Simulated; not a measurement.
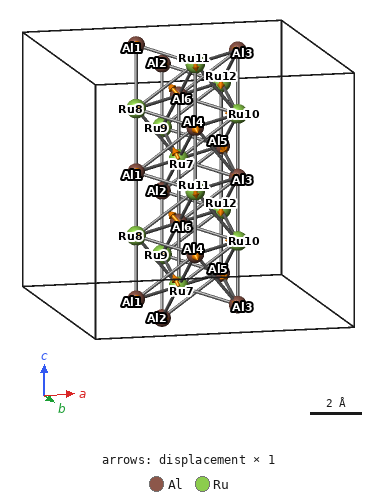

This is a relaxation of a wire of composition AlRu. The starting structure is drawn; orange arrows show the displacements (the part carried along by the change of the cell is left out), at their true length.

The picture is a ball-and-stick view of the 2 repeat of the cell, with the vacuum cut short, seen from a free direction.

Case: wire along [1 1 1], 12 atoms a period.

Level of theory: DFT PBEsol, scalar-relativistic, plane waves, PAW. Set-up: plane-wave cutoff 420 eV; k-point mesh 1 × 1 × 11; occupations gaussian; smearing width 0.05 eV; no spin polarisation; cell relaxed at fixed a, b, alpha, beta, gamma; force threshold 0.02 eV/Å; at most 45 steps.

What did the optimiser do to the structure, and how much energy did it gain?

Answer. Over 8 accepted moves (10 points after the start) the energy falls by 2.362 eV per cell of the calculation. Largest force component: 1.8 eV/Å at the start, 0.016 eV/Å at the end. The line search rejected the trial step at point 6 of the run, counted from 0. At 1 point the geometry stayed and the basis and grid were re-selected for the new cell (energy shift of 1.9 meV per cell of the calculation at most each time). The atom that moves furthest relative to the centre of the atoms is Al6 (0.68 Å). Largest moves by element: Al 0.68 Å, Ru 0.55 Å. Along the periodic axis the drawn cell goes c 10.311 → 9.917 Å (−3.8 %). Near-neighbour distances that change, for instance: Ru10–Ru11 2.976 → 2.446 Å, Ru8–Ru11 2.976 → 2.527 Å, Al4–Ru7 2.578 → 2.906 Å, Al1–Al6 2.976 → 2.694 Å. Bond angles that change, for instance: Al5–Ru9–Al6 70.5° → 100.7°, Al2–Ru9–Al6 109.5° → 130.0°, Ru9–Al2–Ru9 180.0° → 165.2°. The run took 3.2 min on 4 threads of Arm Neoverse V1, on a shared host, peak memory 1.6 GiB.

Limits of the set-up: the k-point mesh may be coarse for a cell with partly filled bands.
